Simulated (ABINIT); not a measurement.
**Run report: ZnS, berry calculation**

- system: ZnS (P6₃mc, 4 atoms in the cell)
- method: Kohn-Sham DFT of a periodic cell, PBEsol, PseudoDojo NC SR PBEsol v0.4.1 standard, no spin polarisation (ABINIT 10.8.3)

The structure derives from an entry of the Crystallography Open Database. The geometry was changed: volume scaled by 1.04.

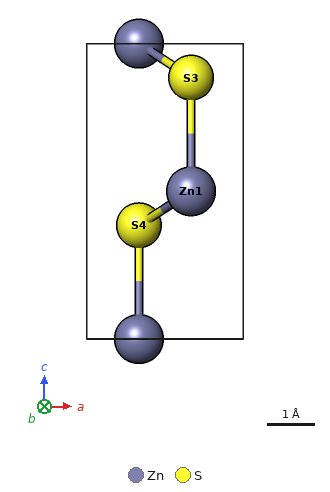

**Figure 1.** The input geometry (ball-and-stick view of the cell of the calculation, along the b axis; atoms are numbered from 1 in the order of the input). Near neighbours in the crystal (not all of them lie inside the picture): Zn has 4 S at 2.34 to 2.43 Å; S has 4 Zn at 2.34 to 2.43 Å.

The input
```
# Pseudopotentials
pp_dirpath "./"
pseudos "Zn.upf, S.upf"

# Structure
acell 3*1.0
rprim
     7.2965169483     0.0000000000     0.0000000000
    -3.6482584741     6.3189690363     0.0000000000
     0.0000000000     0.0000000000    11.9355777106
ntypat 2
znucl 30 16
natom 4
typat 1 1 2 2
chkprim 0
chksymtnons 0
tolsym 1.0e-6
xred
            2/3            1/3            1/2
            1/3            2/3            0.0
            2/3            1/3   0.8850000000
            1/3            2/3   0.3850000000

# Plane-wave basis
ecut 38.0

# k points
kptopt 3
ngkpt 6 6 4
nshiftk 1
shiftk 0.0 0.0 0.0
istwfk *1

# Exchange and correlation
ixc -116133

# Bands and occupations
nband 26
occopt 1

# SCF cycle
nstep 80
diemac 6.0
tolvrs 1.0e-13

# Output
iomode 3
prteig 0
prtebands 0
prtwf 0
prtden 0

# Berry phase
berryopt -1
rfdir 1 1 1
```

Run on 1 thread of Arm Neoverse V1, 24 GiB of memory available, shared host.

Run as:
```bash
abinit run.abi > log 2>&1
```

Output
```
.Version 10.8.3 of ABINIT
 Symmetries : space group P6_3 m c (#186); Bravais hP (primitive hexag.)
================================================================================
 Values of the parameters that define the memory need of the present run
     intxc =       0    ionmov =       0      iscf =       7    lmnmax =       6
     lnmax =       6     mgfft =      72  mpssoang =       3    mqgrid =    3313
     natom =       4  nloc_mem =       1    nspden =       1   nspinor =       1
    nsppol =       1      nsym =      12    n1xccc =    2501    ntypat =       2
    occopt =       1   xclevel =       2
       mpw =        6180          nfft =      145800          nkpt =         144
================================================================================
================================================================================

--------------------------------------------------------------------------------
------------- Echo of variables that govern the present computation ------------
--------------------------------------------------------------------------------
 -outvars: echo values of preprocessed input variables --------
            acell      1.0000000000E+00  1.0000000000E+00  1.0000000000E+00 Bohr
              amu      6.53900000E+01  3.20660000E+01
         berryopt          -1
          chkprim           0
      chksymtnons           0
           diemac      6.00000000E+00
             ecut      3.80000000E+01 Hartree
                       outvar_i_n : Printing only first  50 k-points.
              ixc     -116133
                       outvar_i_n : Printing only first  50 k-points.
           kptopt           3
         kptrlatt        6    0    0      0    6    0      0    0    4
          kptrlen      4.37791017E+01
            natom           4
            nband          26
            ngfft          45      45      72
             nkpt         144
            nstep          80
             nsym          12
           ntypat           2
           prtden           0
        prtebands           0
           prteig           0
            prtwf           0
            rprim      7.2965169483E+00  0.0000000000E+00  0.0000000000E+00
                      -3.6482584741E+00  6.3189690363E+00  0.0000000000E+00
                       0.0000000000E+00  0.0000000000E+00  1.1935577711E+01
          spgroup         186
           tolsym      1.00000000E-06
           tolvrs      1.00000000E-13
            typat      1  1  2  2
                       outvars : Printing only first  50 k-points.
           xangst      1.9305752427E+00  1.1146181360E+00  3.1580178596E+00
                       1.7638935363E-11  2.2292362721E+00  0.0000000000E+00
                       1.9305752427E+00  1.1146181360E+00  5.5896916114E+00
                       1.7638935363E-11  2.2292362721E+00  2.4316737519E+00
            xcart      3.6482584742E+00  2.1063230121E+00  5.9677888553E+00
                       3.3332756989E-11  4.2126460242E+00  0.0000000000E+00
                       3.6482584742E+00  2.1063230121E+00  1.0562986274E+01
                       3.3332756989E-11  4.2126460242E+00  4.5951974186E+00
             xred      6.6666666667E-01  3.3333333333E-01  5.0000000000E-01
                       3.3333333333E-01  6.6666666667E-01  0.0000000000E+00
                       6.6666666667E-01  3.3333333333E-01  8.8500000000E-01
                       3.3333333333E-01  6.6666666667E-01  3.8500000000E-01
            znucl       30.00000   16.00000

================================================================================

 chkinp: Checking input parameters for consistency.

================================================================================
== DATASET  1 ==================================================================

--- !DatasetInfo
iteration_state: {dtset: 1, }
dimensions: {natom: 4, nkpt: 144, mband: 26, nsppol: 1, nspinor: 1, nspden: 1, mpw: 6180, }
cutoff_energies: {ecut:  38.0, pawecutdg:  -1.0, }
electrons: {nelect:   5.20000000E+01, charge:   0.00000000E+00, occopt:   1.00000000E+00, tsmear:   1.00000000E-02, }
meta: {optdriver: 0, ionmov: 0, optcell: 0, iscf: 7, paral_kgb: 0, }
...

 Real(R)+Recip(G) space primitive vectors, cartesian coordinates (Bohr,Bohr^-1):
 R(1)=  7.2965169  0.0000000  0.0000000  G(1)=  0.1370517  0.0791268  0.0000000
 R(2)= -3.6482585  6.3189690  0.0000000  G(2)=  0.0000000  0.1582537  0.0000000
 R(3)=  0.0000000  0.0000000 11.9355777  G(3)=  0.0000000  0.0000000  0.0837831
 Unit cell volume ucvol=  5.5030729E+02 bohr^3
 Angles (23,13,12)=  9.00000000E+01  9.00000000E+01  1.20000000E+02 degrees

 getcut: wavevector=  0.0000  0.0000  0.0000  ngfft=  45  45  72
         ecut(hartree)=     38.000   => boxcut(ratio)=   2.17310

--- Pseudopotential description ------------------------------------------------
- pspini: atom type   1  psp file is ./Zn.upf
  30.00000  20.00000  180301                  znucl, zion, pspdat
12 -116133 2 -1 1312                          pspcod,pspxc,lmax,lloc,mmax
     nproj     2     2     2

- pspini: atom type   2  psp file is ./S.upf
  16.00000   6.00000  180301                  znucl, zion, pspdat
12 -116133 2 -1 1146                          pspcod,pspxc,lmax,lloc,mmax
     nproj     2     2     2

   3.67035162E+03                                ecore*ucvol(ha*bohr**3)
--------------------------------------------------------------------------------

  initberry: for direction 1, nkstr =   6, nstr =     24
  initberry: for direction 2, nkstr =   6, nstr =     24
  initberry: for direction 3, nkstr =   4, nstr =     36

================================================================================

--- !BeginCycle
iteration_state: {dtset: 1, }
solver: {iscf: 7, nstep: 80, nline: 4, wfoptalg: 0, }
tolerances: {tolvrs: 1.00E-13, }
...

     iter   Etot(hartree)      deltaE(h)  residm     vres2
 ETOT  1  -419.62501747468    -4.196E+02 3.314E-01 5.926E+04
 ETOT  2  -420.24867469326    -6.237E-01 3.293E-01 1.316E+05
 ETOT  3  -437.27114614885    -1.702E+01 9.839E-02 1.781E+04
 ETOT  4  -438.93829760010    -1.667E+00 3.196E-02 7.633E+03
 ETOT  5  -439.41222015645    -4.739E-01 3.085E-03 3.988E+03
 ETOT  6  -439.65327207427    -2.411E-01 6.550E-04 2.284E+03
 ETOT  7  -439.87025454323    -2.170E-01 2.988E-03 7.626E+02
 ETOT  8  -439.97792490154    -1.077E-01 1.809E-03 3.760E+01
 ETOT  9  -439.97865656079    -7.317E-04 9.654E-06 3.241E+01
 ETOT 10  -439.98359023820    -4.934E-03 1.151E-04 5.828E-01
 ETOT 11  -439.98372221322    -1.320E-04 3.803E-06 3.546E-02
 ETOT 12  -439.98372741855    -5.205E-06 7.712E-08 7.194E-03
 ETOT 13  -439.98372858517    -1.167E-06 5.644E-08 1.385E-03
 ETOT 14  -439.98372884630    -2.611E-07 4.050E-09 3.163E-05
 ETOT 15  -439.98372885243    -6.127E-09 2.452E-10 1.640E-06
 ETOT 16  -439.98372885286    -4.351E-10 5.450E-12 2.439E-08
 ETOT 17  -439.98372885285     9.891E-12 3.650E-13 1.211E-09
 ETOT 18  -439.98372885287    -1.552E-11 5.673E-15 6.391E-11
 ETOT 19  -439.98372885287    -2.331E-12 2.918E-15 5.168E-12
 ETOT 20  -439.98372885288    -6.537E-12 7.271E-17 2.242E-13
 ETOT 21  -439.98372885287     5.912E-12 4.254E-17 8.596E-15

 At SCF step   21       vres2   =  8.60E-15 < tolvrs=  1.00E-13 =>converged.

 Computing the polarization (Berry phase) for reciprocal vector:
  0.16667  0.00000  0.00000 (in reduced coordinates)
  0.02284  0.01319  0.00000 (in cartesian coordinates - atomic units)
 Number of strings:    24
 Number of k points in string:    6

 Summary of the results
 Electronic Berry phase     1.334629663E-11
            Ionic phase     1.776356839E-15
            Total phase     1.334807299E-11
    Remapping in [-1,1]     1.334807299E-11

           Polarization     1.532708382E-13 (a.u. of charge)/bohr^2
           Polarization     8.769355190E-12 C/m^2

 Computing the polarization (Berry phase) for reciprocal vector:
  0.00000  0.16667  0.00000 (in reduced coordinates)
  0.00000  0.02638  0.00000 (in cartesian coordinates - atomic units)
 Number of strings:    24
 Number of k points in string:    6

 Summary of the results
 Electronic Berry phase     9.292836283E-11
            Ionic phase     3.552713679E-15
            Total phase     9.293191554E-11
    Remapping in [-1,1]     9.293191554E-11

           Polarization     1.067101791E-12 (a.u. of charge)/bohr^2
           Polarization     6.105397958E-11 C/m^2

 Computing the polarization (Berry phase) for reciprocal vector:
  0.00000  0.00000  0.25000 (in reduced coordinates)
  0.00000  0.00000  0.02095 (in cartesian coordinates - atomic units)
 Number of strings:    36
 Number of k points in string:    4

 Summary of the results
 Electronic Berry phase     8.339533152E-01
            Ionic phase    -3.800000000E-01
            Total phase     4.539533152E-01
    Remapping in [-1,1]     4.539533152E-01

           Polarization     9.845762812E-03 (a.u. of charge)/bohr^2
           Polarization     5.633230184E-01 C/m^2

 Polarization in cartesian coordinates (a.u.):
 (the sum of the electronic and ionic Berry phase has been folded into [-1, 1])
     Electronic berry phase:       -0.439109587E-12   0.106706100E-11   0.180875572E-01
     Ionic:                         0.322793649E-27   0.407944580E-16  -0.824179435E-02
     Total:                        -0.439109587E-12   0.106710179E-11   0.984576281E-02

 Polarization in cartesian coordinates (C/m^2):
 (the sum of the electronic and ionic Berry phase has been folded into [-1, 1])
     Electronic berry phase:       -0.251235524E-10   0.610516455E-10   0.103487536E+01
     Ionic:                         0.184685632E-25   0.233404538E-14  -0.471552338E+00
     Total:                        -0.251235524E-10   0.610539796E-10   0.563323018E+00

 Cartesian components of stress tensor (hartree/bohr^3)
  sigma(1 1)=  1.32266771E-04  sigma(3 2)=  0.00000000E+00
  sigma(2 2)=  1.32266771E-04  sigma(3 1)=  0.00000000E+00
  sigma(3 3)=  1.77037444E-04  sigma(2 1)= -9.69492343E-14

--- !ResultsGS
iteration_state: {dtset: 1, }
comment   : Summary of ground state results
lattice_vectors:
- [  7.2965169,   0.0000000,   0.0000000, ]
- [ -3.6482585,   6.3189690,   0.0000000, ]
- [  0.0000000,   0.0000000,  11.9355777, ]
lattice_lengths: [   7.29652,    7.29652,   11.93558, ]
lattice_angles: [ 90.000,  90.000, 120.000, ] # degrees, (23, 13, 12)
lattice_volume:   5.5030729E+02
convergence: {deltae:  5.912E-12, res2:  8.596E-15, residm:  4.254E-17, diffor: null, }
etotal    :  -4.39983729E+02
entropy   :   0.00000000E+00
fermie    :   1.19651566E-01
cartesian_stress_tensor: # hartree/bohr^3
- [  1.32266771E-04,  -9.69492343E-14,   0.00000000E+00, ]
- [ -9.69492343E-14,   1.32266771E-04,   0.00000000E+00, ]
- [  0.00000000E+00,   0.00000000E+00,   1.77037444E-04, ]
pressure_GPa:  -4.3305E+00
xred      :
- [  6.6667E-01,   3.3333E-01,   5.0000E-01, Zn]
- [  3.3333E-01,   6.6667E-01,   0.0000E+00, Zn]
- [  6.6667E-01,   3.3333E-01,   8.8500E-01,  S]
- [  3.3333E-01,   6.6667E-01,   3.8500E-01,  S]
cartesian_forces: # hartree/bohr
- [  1.01483686E-28,  -1.80568762E-27,   5.10698227E-03, ]
- [ -9.22578965E-30,   9.85404746E-28,   5.10698227E-03, ]
- [ -1.19935266E-28,   3.67529338E-28,  -5.10698227E-03, ]
- [  2.76773690E-29,   4.52753532E-28,  -5.10698227E-03, ]
force_length_stats: {min:   5.10698227E-03, max:   5.10698227E-03, mean:   5.10698227E-03, }
...

 Integrated electronic density in atomic spheres:
 ------------------------------------------------
 Atom  Sphere_radius  Integrated_density
    1        2.00000         18.11051251
    2        2.00000         18.11051251
    3        2.00000          3.89901366
    4        2.00000          3.89901366
================================================================================

 ----iterations are completed or convergence reached----

 Mean square residual over all n,k,spin=   22.626E-20; max=  42.536E-18
 reduced coordinates (array xred) for    4 atoms
       0.666666666667      0.333333333333      0.500000000000
       0.333333333333      0.666666666667      0.000000000000
       0.666666666667      0.333333333333      0.885000000000
       0.333333333333      0.666666666667      0.385000000000
 rms dE/dt=  3.5192E-02; max dE/dt=  6.0957E-02; dE/dt below (all hartree)
    1      -0.000000000000      0.000000000000     -0.060952907136
    2      -0.000000000000     -0.000000000000     -0.060952907136
    3       0.000000000000      0.000000000000      0.060956660324
    4      -0.000000000000      0.000000000000      0.060956660324

 cartesian coordinates (angstrom) at end:
    1      1.93057524270303     1.11461813604771     3.15801785956323
    2      0.00000000001764     2.22923627209543     0.00000000000000
    3      1.93057524270303     1.11461813604771     5.58969161142691
    4      0.00000000001764     2.22923627209543     2.43167375186368

 cartesian forces (hartree/bohr) at end:
    1      0.00000000000000    -0.00000000000000     0.00510698226831
    2     -0.00000000000000     0.00000000000000     0.00510698226831
    3     -0.00000000000000     0.00000000000000    -0.00510698226831
    4      0.00000000000000     0.00000000000000    -0.00510698226831
 frms,max,avg= 2.9485176E-03 5.1069823E-03   0.000E+00  0.000E+00 -1.572E-07 h/b

 cartesian forces (eV/Angstrom) at end:
    1      0.00000000000000    -0.00000000000000     0.26261158697955
    2     -0.00000000000000     0.00000000000000     0.26261158697955
    3     -0.00000000000000     0.00000000000000    -0.26261158697955
    4      0.00000000000000     0.00000000000000    -0.26261158697955
 frms,max,avg= 1.5161887E-01 2.6261159E-01   0.000E+00  0.000E+00 -8.085E-06 e/A
 length scales=  1.000000000000  1.000000000000  1.000000000000 bohr
              =  0.529177210544  0.529177210544  0.529177210544 angstroms
 Fermi (or HOMO) energy (hartree) =   0.11965   Average Vxc (hartree)=  -0.36478
 Eigenvalues (hartree) for nkpt= 144  k points:
 kpt#   1, nband= 26, wtk=  0.00694, kpt=  0.0000  0.0000  0.0000 (reduced coord)
  -4.45706   -4.45706   -2.77817   -2.77817   -2.77817   -2.77817   -2.77810   -2.77810
  -0.35599   -0.32404   -0.11062   -0.11062   -0.10848   -0.10848   -0.10787   -0.09451
  -0.09451   -0.09179   -0.09179   -0.08593   -0.06363    0.08924    0.08924    0.11875
   0.11875    0.11965
 prteigrs : prtvol=0 or 1, do not print more k-points.

--- !EnergyTerms
iteration_state     : {dtset: 1, }
comment             : Components of total free energy in Hartree
kinetic             :  1.92355417611921E+02
hartree             :  1.86190703340292E+02
xc                  : -5.07910490173664E+01
Ewald energy        : -2.12017508414004E+02
psp_core            :  6.66964016941769E+00
local_psp           : -4.69364902732378E+02
non_local_psp       : -9.30260298107530E+01
total_energy        : -4.39983728852871E+02
total_energy_eV     : -1.19725671877624E+04
band_energy         : -5.40505231344587E+01
...

 Cartesian components of stress tensor (hartree/bohr^3)
  sigma(1 1)=  1.32266771E-04  sigma(3 2)=  0.00000000E+00
  sigma(2 2)=  1.32266771E-04  sigma(3 1)=  0.00000000E+00
  sigma(3 3)=  1.77037444E-04  sigma(2 1)= -9.69492343E-14

-Cartesian components of stress tensor (GPa)         [Pressure= -4.3305E+00 GPa]
- sigma(1 1)=  3.89142276E+00  sigma(3 2)=  0.00000000E+00
- sigma(2 2)=  3.89142276E+00  sigma(3 1)=  0.00000000E+00
- sigma(3 3)=  5.20862143E+00  sigma(2 1)= -2.85234495E-09

== END DATASET(S) ==============================================================
================================================================================

 -outvars: echo values of variables after computation  --------
            acell      1.0000000000E+00  1.0000000000E+00  1.0000000000E+00 Bohr
           etotal     -4.3998372885E+02
            fcart      1.0148368620E-28 -1.8056876157E-27  5.1069822683E-03
                      -9.2257896550E-30  9.8540474606E-28  5.1069822683E-03
                      -1.1993526551E-28  3.6752933772E-28 -5.1069822683E-03
                       2.7677368965E-29  4.5275353197E-28 -5.1069822683E-03
            rprim      7.2965169483E+00  0.0000000000E+00  0.0000000000E+00
                      -3.6482584741E+00  6.3189690363E+00  0.0000000000E+00
                       0.0000000000E+00  0.0000000000E+00  1.1935577711E+01
           strten      1.3226677108E-04  1.3226677135E-04  1.7703744402E-04
                       0.0000000000E+00  0.0000000000E+00 -9.6949234273E-14
           xangst      1.9305752427E+00  1.1146181360E+00  3.1580178596E+00
                       1.7638935363E-11  2.2292362721E+00  0.0000000000E+00
                       1.9305752427E+00  1.1146181360E+00  5.5896916114E+00
                       1.7638935363E-11  2.2292362721E+00  2.4316737519E+00
             xred      6.6666666667E-01  3.3333333333E-01  5.0000000000E-01
                       3.3333333333E-01  6.6666666667E-01  0.0000000000E+00
                       6.6666666667E-01  3.3333333333E-01  8.8500000000E-01
                       3.3333333333E-01  6.6666666667E-01  3.8500000000E-01
 Calculation completed.
```

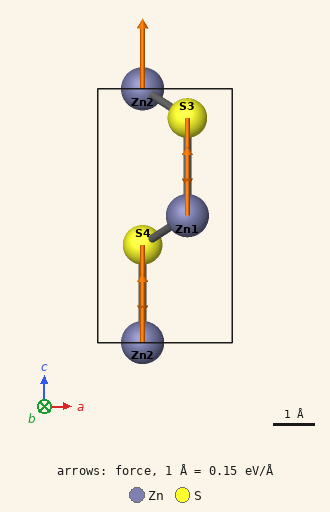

**Figure 2.** Forces on the atoms as orange arrows (ball-and-stick view of the cell of the calculation, along the b axis; atoms are numbered from 1 in the order of the input). The largest act on Zn1, Zn2 (0.26 eV/Å); S3, S4 (0.26 eV/Å). The geometry is not a stationary point of this energy.

Summary

- outcome: converged
- space group (tolerance 0.01 Å): P6₃mc (186)
- electrons treated: 52
- free energy: −11972.5672 eV
- Fermi energy of the self-consistent step: 3.256 eV
- pressure: −4.33 GPa
- largest force (length of the vector): 0.263 eV/Å
- wall time: 28 min
- peak memory: 0.48 GiB
